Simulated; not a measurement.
Al3GaN4: several calculations on one system

Part 1: A change

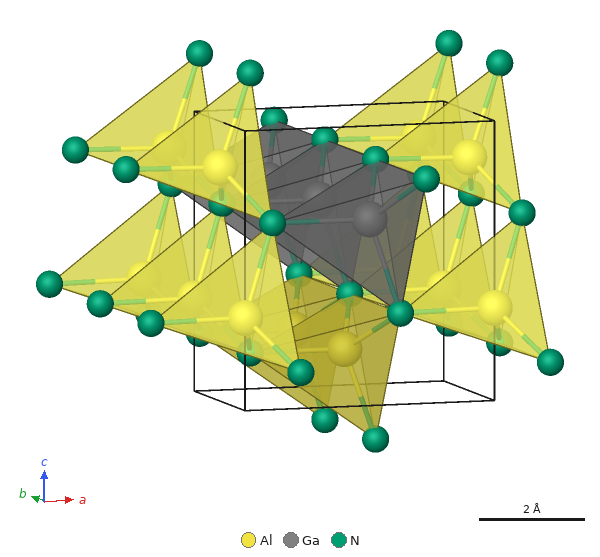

This is crystalline Al$_{3}$GaN$_{4}$ (set up in Pm). The picture is a polyhedral view of the cell of the calculation, repeated 1 × 2 × 1 with one cell outlined, seen slightly off an axis.

These are results of DFT r2SCAN, scalar-relativistic, plane waves, PAW, not measurements. Set-up: plane-wave cutoff 500 eV; k-point mesh 6 × 8 × 4; occupations gaussian; smearing width 0.02 eV; no spin polarisation.

The variant: The crystal is put under a hydrostatic pressure of 10 GPa. Cell and atoms are relaxed at that pressure.

What is the effect?

Energy change: +13.9 meV per atom. Pressure: 0.0 GPa before, 10.0 GPa after. The gap on the k-mesh goes from 4.15 to 4.52 eV. The volume changes by −4.3 %, with a 5.038 → 4.959 Å (−1.6 %), b 3.125 → 3.081 Å (−1.4 %), c 5.410 → 5.334 Å (−1.4 %). No atom moves by more than 0.005 Å relative to the cell. Among the bonded contacts that change: Al–N 1.884 → 1.849 to 1.860 Å, Al–N 1.897 → 1.864 to 1.875 Å, Ga–N 1.959 → 1.930 Å, Ga–N 1.945 → 1.916 Å. The space group stays Pm (No. 6).

Drawn alike, the variant:

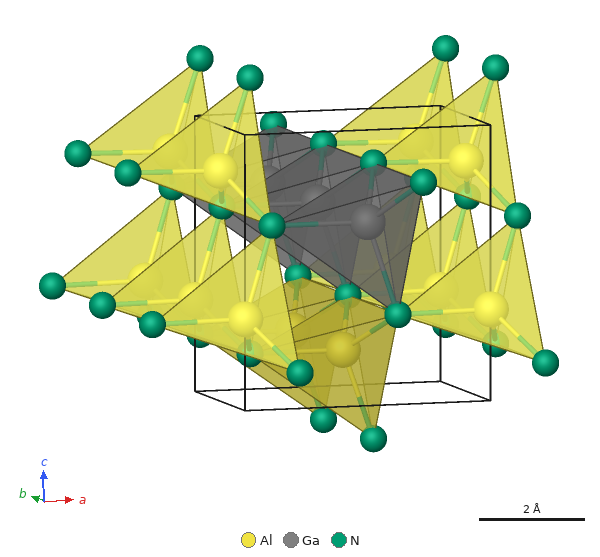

Part 2: Series

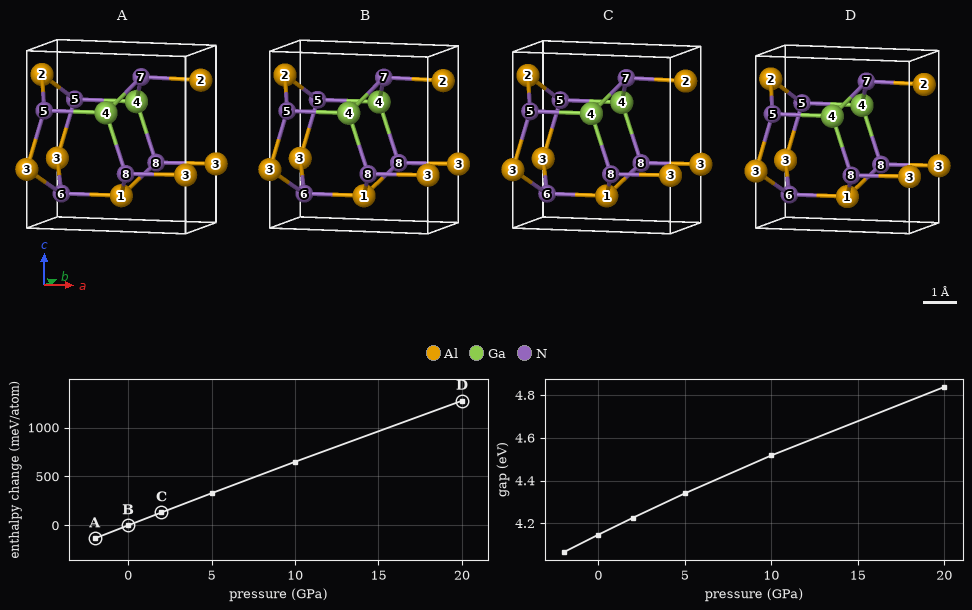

Members of a series of calculations on crystalline Al3GaN4 (set up in Pm), marked on the first curve. Style: ball-and-stick. Shown: the cell of the calculation, slightly off an axis.

All numbers below come from DFT r2SCAN, scalar-relativistic, plane waves, PAW. Settings: plane-wave cutoff 500 eV; k-point mesh 6 × 8 × 4; occupations gaussian; smearing width 0.02 eV; no spin polarisation.

### How does the crystal respond to pressure?

The structure is relaxed at several pressures. A (pressure −2.0 GPa): enthalpy change −134 meV/atom, volume 10.75 Å³ per atom, gap 4.06 eV. B (pressure 0.0 GPa): enthalpy change 0.0 meV/atom, volume 10.65 Å³ per atom, gap 4.15 eV. C (pressure 2.0 GPa): enthalpy change 132 meV/atom, volume 10.55 Å³ per atom, gap 4.23 eV. D (pressure 20.0 GPa): enthalpy change 1273 meV/atom, volume 9.81 Å³ per atom, gap 4.84 eV. The rest compares A with D. The drawn cell changes as follows: a 5.056 → 4.891 Å (−3.3 %), b 3.135 → 3.045 Å (−2.9 %), c 5.428 → 5.270 Å (−2.9 %); the volume changes by −8.8 %. Among the bonded contacts that change: Al–N 1.890 → 1.826 to 1.836 Å, Al–N 1.903 → 1.841 to 1.851 Å, Ga–N 1.965 → 1.906 Å.

Part 3: Scan

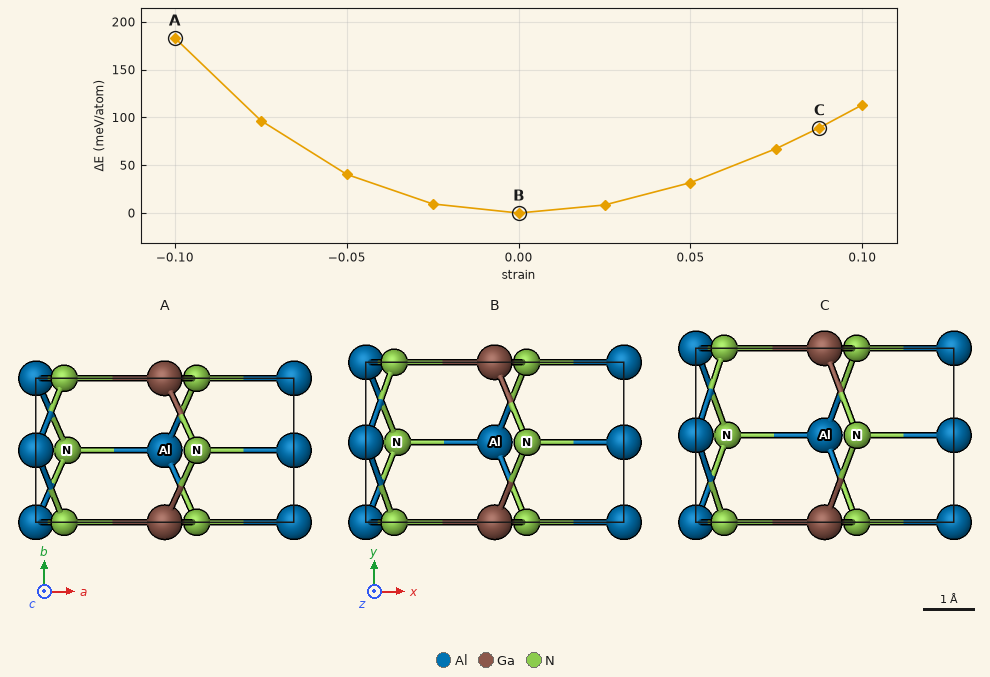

Energy scan for a crystal of Al₃GaN₄ (Pm), in which the cell is strained along y alone, with the atoms kept at their fractional coordinates. x, y and z are the Cartesian axes of the input. The lettered frames are marked on the plot. Style: ball-and-stick. Shown: the cell of the calculation, along the c axis.

The calculation used an electronic-structure code, DFT PBE, scalar-relativistic, plane waves, PAW. Set-up: plane-wave cutoff 420 eV; k-point mesh 6 × 8 × 4; occupations gaussian; smearing width 0.05 eV; no spin polarisation. Energies (free energies at the smearing named) are counted from the relaxed crystal.

What does the scan show?

Answer. The lowest computed point lies at the strain 0.00 (0.0 meV/atom). The end points stand at 183.2 meV/atom (−0.10) and 113.3 meV/atom (0.10). The distortion keeps the space group Pm. At the strain −0.10 the cell of the drawing goes b 3.151 → 2.836 Å.

Run times: 16 of the runs behind this (inputs of 8 atoms) took 7.1 to 94 s of wall time each (median 11 s), on 2 threads of Intel Xeon at 2.7 GHz. Among them: PBE single point (10 runs), 7.1 to 12 s each; r2SCAN cell relaxation, 77 s. Launch command: `dft run input.yaml --threads 2 --pin off --max-ram 5120MiB --backend cpu --events-out ev --progress --plain --runs-dir out`. The times give a sense of scale, and aren't a controlled comparison. The hosts were shared, so the times are rough. The program was a development build.
